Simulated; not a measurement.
## Single-point calculation, with input and output: Si

Si (P1, 8 atoms in the cell), computed with DFT, PBE, plane waves, PAW, spin-polarised.

The structure derives from an entry of the Crystallography Open Database. Some settings of this run were made unusual or wrong on purpose. Figures and captions count atoms from 1; the log counts them from 0 in places.

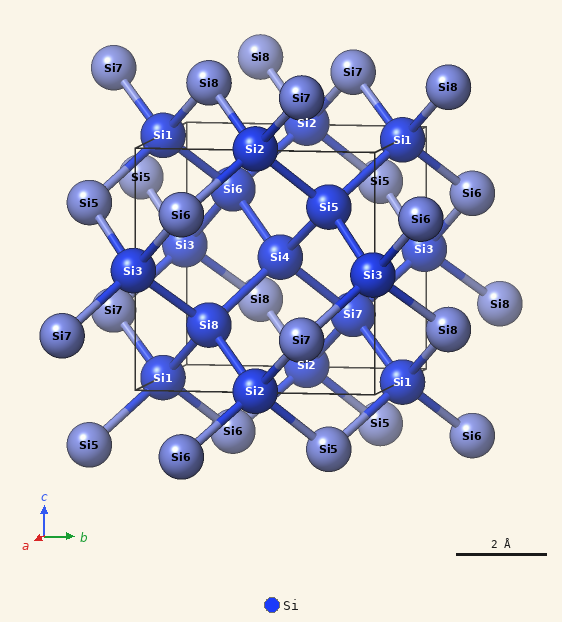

*The structure (ball-and-stick view of the cell of the calculation, seen slightly off an axis; neighbours outside the cell are drawn fainter; atoms are numbered from 1 in the order of the input).*

Near neighbours in the crystal (not all of them lie inside the picture): Si has 4 Si at 2.26 to 2.44 Å.

### Outcome

| quantity | value |
| --- | --- |
| outcome | converged |
| space group (tolerance 0.01 Å) | P1 (1) |
| electrons treated | 32 |
| free energy | −5086.2661 eV |
| Fermi energy | 6.567 eV |
| gap on the k-point mesh | 0.30 eV |
| net moment of the cell | 0.00 μB |
| integrated absolute moment | 0.00 μB |
| pressure | 1.96 GPa |
| largest force (length of the vector) | 1.330 eV/Å |
| hardware | 1 thread of Arm Neoverse V2, 24 GiB of memory available, shared host |
| wall time | 1.8 min |
| peak memory | 0.86 GiB |

### Notes

This input holds a deliberate fault: a spin that needn't suit the system (`magnetization`). It hardly changed the energy here: the run converged to that of the sound run within 1 meV per atom. The program warns: starting moments were lost or changed.

### Input file
```yaml
crystal:
  lattice:
    - [5.4304760037, 0.0762329541, 0.0043648737]
    - [-0.0762329541, -5.4416697925, -0.0046599539]
    - [-0.0043648737, -0.0046599539, -5.4420242022]
  atoms:
    - { symbol: Si, position: [0.4960842867, 0.0072523098, -0.0009261845] }
    - { symbol: Si, position: [-0.0112517267, 0.4985097005, 0.0044257698] }
    - { symbol: Si, position: [-0.0004737634, -0.0083877141, 0.4941228507] }
    - { symbol: Si, position: [0.4975940116, 0.497302818, 0.5055235566] }
    - { symbol: Si, position: [0.7585246562, 0.7559923304, 0.7448271759] }
    - { symbol: Si, position: [0.2502472403, 0.246029366, 0.7562985958] }
    - { symbol: Si, position: [0.2610495242, 0.7502668967, 0.2483777141] }
    - { symbol: Si, position: [0.7482257711, 0.2530342928, 0.2473505218] }
basis:
  ecutwfc: 420
kpoints:
  mp_grid: { grid: [6, 6, 6] }
hamiltonian:
  xc: pbe
scf:
  occupations: { method: gaussian, width: 0.05 }
  max_iter: 75
output:
  forces: true
  eigenvalues: true
  stress: true
magnetization:
  spin_polarized: true
  initial_magnetization: 1
```

Launch command:
```bash
dft run input.yaml --threads 1 --pin off --max-ram 2560MiB --backend cpu --events-out ev --progress --plain --runs-dir out
```

### What the program printed
```
Engine: dft, aarch64-unknown-linux-gnu
Pseudopotentials: kind: paw
Pseudopotential: Si, paw, valence charge 4, recommended cutoff 420 eV (normal), Si.paw
Functional definition: PBE
  parameter kappa = 0.804
  parameter beta = 0.06672455060314922
  exchange = pbe_x(kappa = kappa, mu = beta*pi^2/3)
  correlation = pbe_c(beta = beta)
Crystal: 8 atoms, lattice volume = 160.785 Å³
Basis set: ecut = 420 eV, 3127 PW (Γ), exchange–correlation on 80×80×80 points (8 copies of the dense FFT grid, shifted against one another)
Bands: 25, of which v1, the nominal top of the filled ones, is band 16 counted from 1 (15 counted from 0)
Symmetry: 1 space group operations
Space group: P1 (ITA 1), of the structure as read, at distance tolerance 5.4e-5 Å
Magnetic group: BNS 1.1 (UNI 1), of the structure as read, at distance tolerance 5.4e-5 Å
k-points: 112 of 216 (time reversal used)
Non-local potential: Si, projectors of the file, l = 0: 2, l = 1: 2, l = 2: 2
PAW form: soft (Blöchl's): semilocal exchange-correlation on the pseudo side does not see the compensation charge
PAW one-centre angular grid: Si, 110 points (default); XC on 64 Gauss nodes
Initial density: superposition of atomic densities (chi_scale 0.1, normalization cell)
Starting moments: Σ|m| = 1 μB on 8 of 8 sites
Initial wavefunctions: pseudopotential atomic-orbital guess
Functional: x = pbe(κ = 0.804, μ = 0.2195149727645171), c = pbe(β = 0.06672455060314922)
SCF iter   1: F=—  HF=-5086.093935 eV  |F-HF|=—  |Δ(HF+E_count)|=         —  Δρ=2.19e-2 (↑2.19e-2 ↓2.14e-2)  dr2=2.66e0  dr2_m=8.91e-4  M=1.000 μB ∫|m|=1.000 μB  β_m=1.00  ethr=3.10e-3  ⟨swp⟩=8.7  Hψ=33507  notcnv=0  defer=3
preconditioner: auto → Kerker (q_TF=auto, 2.085 Å⁻¹)  [metal: Δε(μ)=0.005 eV  Ē_g=8.097 eV  σ=0.050 eV  W_gap=0.06  n_scr=26 (ndim 8)  ℏωp=16.6 eV  f_vac=0.000  D(μ)=2.58/eV (n_scr^D=18)]
spin=Collinear: Kerker preconditioning applied to the charge; magnetization (m = ρ↑ − ρ↓) channel mixes plain (no charge-response kernel on spin).
SCF iter   2: F=—  HF=-5086.686189 eV  |F-HF|=—  |Δ(HF+E_count)|=         —  Δρ=1.91e-2 (↑1.75e-2 ↓1.91e-2)  dr2=1.99e0  dr2_m=1.60e-2  M=0.000 μB ∫|m|=0.029 μB  β_m=0.30  ethr=3.10e-3  ⟨swp⟩=1.0  Hψ=7392  notcnv=0  defer=3
Mixer restart at iter 2: flushing history
preconditioner: auto → Resta (q_TF=auto, 2.085 Å⁻¹)  ε∞=5.1  [insulator: Δε(μ)=0.397 eV  Ē_g=8.144 eV  σ=0.050 eV  W_gap=1.00  n_scr=26 (ndim 8)  ℏωp=16.6 eV  f_vac=0.000  D(μ)=0.00/eV (n_scr^D=0)  ε∞_Penn≈5.1]
spin=Collinear: Resta preconditioning applied to the charge; magnetization (m = ρ↑ − ρ↓) channel mixes plain (no charge-response kernel on spin).
SCF iter   3: F=—  HF=-5086.491700 eV  |F-HF|=—  |Δ(HF+E_count)|=   1.94e-1  Δρ=1.41e-2 (↑1.30e-2 ↓1.41e-2)  dr2=1.14e0  dr2_m=7.78e-3  M=0.000 μB ∫|m|=0.022 μB  β_m=0.30  ethr=3.10e-3  ⟨swp⟩=1.0  Hψ=4890  notcnv=0  defer=3
SCF iter   4: F=—  HF=-5086.244316 eV  |F-HF|=—  |Δ(HF+E_count)|=   2.47e-1  Δρ=2.30e-3 (↑2.24e-3 ↓2.30e-3)  dr2=1.28e-2  dr2_m=3.67e-3  M=0.000 μB ∫|m|=0.018 μB  β_m=0.30  ethr=3.10e-3  ⟨swp⟩=3.0  Hψ=9768  notcnv=0  defer=3
SCF iter   5: F=—  HF=-5086.252193 eV  |F-HF|=—  |Δ(HF+E_count)|=   7.88e-3  Δρ=1.71e-3 (↑1.63e-3 ↓1.71e-3)  dr2=8.08e-3  dr2_m=1.79e-3  M=0.000 μB ∫|m|=0.014 μB  β_m=0.30  ethr=4.01e-5  ⟨swp⟩=1.0  Hψ=4908  notcnv=0  defer=710
SCF iter   6: F=—  HF=-5086.264278 eV  |F-HF|=—  |Δ(HF+E_count)|=   1.21e-2  Δρ=8.07e-4 (↑7.71e-4 ↓8.07e-4)  dr2=2.19e-4  dr2_m=8.69e-4  M=0.000 μB ∫|m|=0.011 μB  β_m=0.30  ethr=2.52e-5  ⟨swp⟩=2.0  Hψ=9728  notcnv=0  defer=710
SCF iter   7: F=—  HF=-5086.265250 eV  |F-HF|=—  |Δ(HF+E_count)|=   9.72e-4  Δρ=5.59e-4 (↑5.47e-4 ↓5.59e-4)  dr2=9.85e-5  dr2_m=4.25e-4  M=0.000 μB ∫|m|=0.008 μB  β_m=0.30  ethr=6.84e-7  ⟨swp⟩=2.7  Hψ=8733  notcnv=0  defer=710
SCF iter   8: F=—  HF=-5086.265643 eV  |F-HF|=—  |Δ(HF+E_count)|=   3.93e-4  Δρ=3.76e-4 (↑3.75e-4 ↓3.76e-4)  dr2=2.37e-6  dr2_m=2.08e-4  M=0.000 μB ∫|m|=0.006 μB  β_m=0.30  ethr=3.08e-7  ⟨swp⟩=2.0  Hψ=9184  notcnv=0  defer=710
Mixer restart at iter 8: flushing history
spin-set hold released at iteration 8 (site moments contracting): the magnetisation degrees of freedom join the quasi-Newton model from the next iteration; the mixer history was flushed
SCF iter   9: F=—  HF=-5086.265852 eV  |F-HF|=—  |Δ(HF+E_count)|=   2.09e-4  Δρ=2.63e-4 (↑2.63e-4 ↓2.63e-4)  dr2=1.12e-6  dr2_m=1.02e-4  M=0.000 μB ∫|m|=0.005 μB  β_m=0.65  ethr=7.40e-9  ⟨swp⟩=2.0  Hψ=8474  notcnv=0  defer=710
SCF iter  10: F=—  HF=-5086.266062 eV  |F-HF|=—  |Δ(HF+E_count)|=   2.10e-4  Δρ=1.14e-5 (↑1.14e-5 ↓1.07e-5)  dr2=3.41e-8  dr2_m=1.75e-7  M=0.000 μB ∫|m|=0.001 μB  β_m=0.82  ethr=3.51e-9  ⟨swp⟩=3.6  Hψ=12226  notcnv=0  defer=710
SCF iter  11: F=—  HF=-5086.266064 eV  |F-HF|=—  |Δ(HF+E_count)|=   1.48e-6  Δρ=4.13e-6 (↑4.13e-6 ↓4.08e-6)  dr2=2.24e-9  dr2_m=2.42e-8  M=0.000 μB ∫|m|=0.000 μB  β_m=0.91  ethr=1.07e-10  ⟨swp⟩=10.8  Hψ=28811  notcnv=0
SCF iter  12: F=—  HF=-5086.266064 eV  |F-HF|=—  |Δ(HF+E_count)|=   1.03e-7  Δρ=4.31e-7 (↑4.31e-7 ↓4.26e-7)  dr2=4.13e-10  dr2_m=2.32e-10  M=0.000 μB ∫|m|=0.000 μB  β_m=0.92  ethr=6.99e-12  ⟨swp⟩=4.0  Hψ=17050  notcnv=0
SCF iter  13: F=-5086.266064 eV  HF=-5086.266064 eV  |F-HF|=2.73e-11  |Δ(HF+E_count)|=  9.33e-10  Δρ=8.50e-8 (↑7.64e-8 ↓8.50e-8)  dr2=1.84e-11  dr2_m=6.66e-12  M=0.000 μB ∫|m|=0.000 μB  ethr=1.29e-12  ⟨swp⟩=3.0  Hψ=13407  notcnv=0
SCF 1 converged in 13 iterations: F = -5086.266064 eV  dr2 = 1.84e-11
  greatest PAW one-centre occupation: 0.636 electrons in one spin orbital (limit 2), on the Si atom at site 0 (counted from 0), in its partial waves of l = 0
```

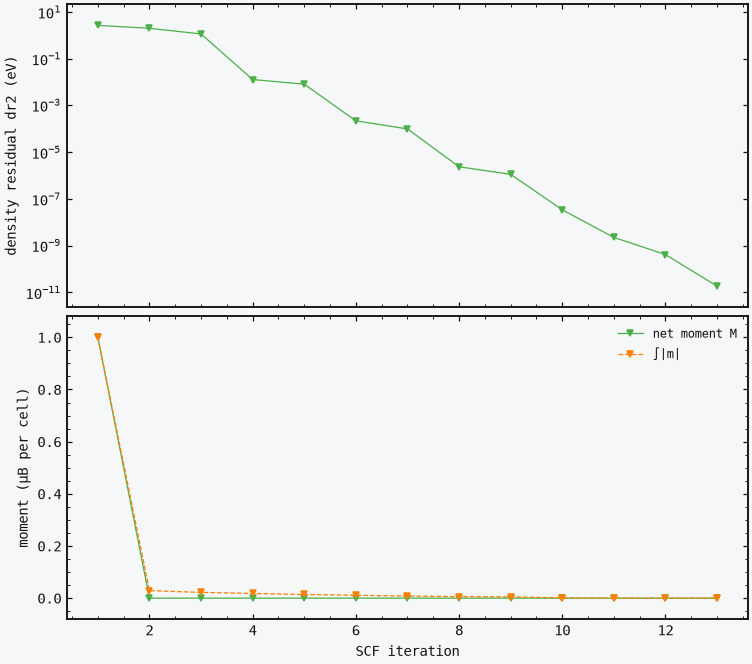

*Convergence of the self-consistent field: density residual dr2 and magnetic moment against the SCF iteration.*

The residual falls at every step. The net moment goes from 1.0 to 0.0 μB per cell, and ∫|m| falls to zero.

```
WARN: the starting moments were not kept: the SCF closed with an absolute magnetisation of 5.1e-6 μB, where they sum to 1 μB in size (8 sites). That is at most 0.1 of that sum. Measured as dr2_m measures the in/out step, that magnetisation stands 8.8e-13 eV from none, at or under the dr2_threshold of 1.0e-7 eV: it is no larger than a step whose dr2_m would equal this threshold. The system may hold no moment; this SCF shows only that its start led to no more than that. To try another start: raise the starting moments (crystal.atoms[].spin, magnetization.per_species, magnetization.initial_magnetization, or on a non-collinear deck that types none of these the spinor_matrix: blocks that start its atoms; where the total moment is fixed, keep their sum and leave initial_magnetization as it is; typed ones take the place of any that the run laid by itself, positive ones on a crystal's lanthanoids without a Hubbard term where scf.initial_density.shell_occupations: [] is typed) or, if the notice of its spin-set hold's release reads "site moments contracting" or "site moments show no strong build", lengthen the hold (scf.mixing.spin_hold: { on: { confirm: 4 } }). Each may lead to a state that holds a moment. A second SCF, from the converged charge density, with the starting moments and any scf.initial_density.shell_occupations laid on it anew, would have followed, and was not run: the deck does not ask for one (magnetization.retry_lost_moments is false, the default). To let it run, set magnetization.retry_lost_moments: true and run the deck again, where that key's refused combinations let it; where memory then withholds it, that run's warning says so.
SCF converged after 13 iterations
Magnetization: 0.0000 μB (16.0000 up, 16.0000 down)
Absolute magnetization: 0.0000 μB (∫|ρ↑−ρ↓|, with the PAW one-centre terms)
Spin contamination: 0.0000 ħ² per cell (⟨S²⟩ above its minimum at these occupations)
Per-site moments (μB) at R_I (Å): [(-7.021648444043569e-8, 0.9498670298948158), (5.621180377262468e-9, 0.9352377395997762), (-2.4107269766673782e-8, 0.9337898291307045), (-2.480385752511743e-8, 0.961534103638038), (-6.514164121098845e-10, 0.9337898291307045), (-1.106233640570105e-7, 0.9498670298948158), (1.5750640616914677e-8, 0.9518840820234503), (-7.738690548655189e-8, 0.9352377395997762)]
Free energy (F): -5086.266064 eV
Harris-Foulkes:  -5086.266064 eV  (|F-HF|=2.73e-11)
Internal energy: -5086.266064 eV  (E = F + TS)
E sigma→0 (E₀):  -5086.266064 eV
Entropy (-TS):   -0.000000 eV (-0.000 meV/atom)
Fermi energy:    6.567230 eV
--- Per-component energies (eV) ---
  E_band       = 36.254133
  E_kinetic    = 323.043579
  E_local      = -221.059411  (includes V_loc(G=0)·N_el)
  E_nonlocal   = 208.114931
  E_hartree    = 60.048167
  E_xc         = -441.576146
  E_vxc        = -374.026316  (∫ρ·V_xc dr)
  E_paw        = -4102.399763  (= ΣΔE_a)
  E_vpaw       = -19.915002  (= ΣTr[D̂ρ^β])
  E_aug_tail   = 0.000049  (compensation charges beyond the density's cutoff)
  E_ewald      = -912.437470
  E_smearing   = -0.000000  (= −TS)
  E_closure    = 0.000000  (closes the sum)
  Σ components = -5086.266064   (vs F -5086.266064, Δ=0.00e0)
--- Forces (eV/Å), atoms counted from 1 ---
  atom   1  Si     0.73191441     0.51313979     0.36355031
  atom   2  Si     1.07337299    -0.49533458     0.60982532
  atom   3  Si     0.65823426    -0.81605720     0.46375889
  atom   4  Si     0.34199196    -0.14086446     0.22292640
  atom   5  Si    -0.93017511     0.41865550    -0.75947133
  atom   6  Si    -0.88208688    -0.29472692     0.22759106
  atom   7  Si    -0.69084470     0.42171012    -0.20055857
  atom   8  Si    -0.30240680     0.39347772    -0.92762204
  max |Σ_I F_I| component: 1.18e-7 eV/Å
--- Stress (GPa, compression-positive) ---
        2.027423      -3.282891       0.631872
       -3.282891       1.890132      -2.189723
        0.631872      -2.189723       1.956094
  P = ⅓ Tr σ = 1.9579 GPa (19.579 kbar)
--- Band table (eV; the first three rows and the last of 224) ---
  k-point 0 ↑: bands = ["-5.7574", "-1.8827", "-1.7986", "-1.6302", "-1.5908", "-1.4461", "-1.3931", "3.2091", "3.2653", "3.3224", "3.3736", "3.4134", "3.5110", "5.9366", "6.1979", "6.4190", "6.7539", "6.7750", "6.8738", "6.9403", "6.9822", "7.0910", "8.4712", "8.6535", "9.0314"]
  k-point 1 ↑: bands = ["-5.6368", "-2.8534", "-1.7746", "-1.6576", "-1.5158", "-1.3810", "-0.2670", "2.9408", "3.0170", "3.0702", "3.1274", "3.3412", "3.6058", "5.3667", "5.7391", "5.9016", "6.7377", "7.3524", "7.3787", "7.4839", "7.5499", "7.6482", "8.4429", "9.1537", "9.5283"]
  k-point 2 ↑: bands = ["-5.2770", "-3.8672", "-1.7017", "-1.5722", "-1.4375", "-1.2979", "1.1631", "2.4612", "2.5235", "2.5991", "2.6550", "3.6620", "3.9208", "4.1033", "4.9315", "5.1232", "6.9112", "7.8750", "8.1827", "8.7755", "8.8924", "8.9598", "9.0745", "10.3896", "10.4687"]
  k-point 111 ↓: bands = ["-3.6109", "-3.4891", "-3.4030", "-3.2437", "-0.9700", "-0.8021", "-0.6526", "-0.6273", "4.7216", "4.8520", "4.8950", "4.9207", "5.0163", "5.1041", "5.2172", "5.2401", "7.5295", "7.6201", "7.8082", "7.8346", "9.1610", "9.3048", "9.3661", "9.4305", "9.6392"]
```
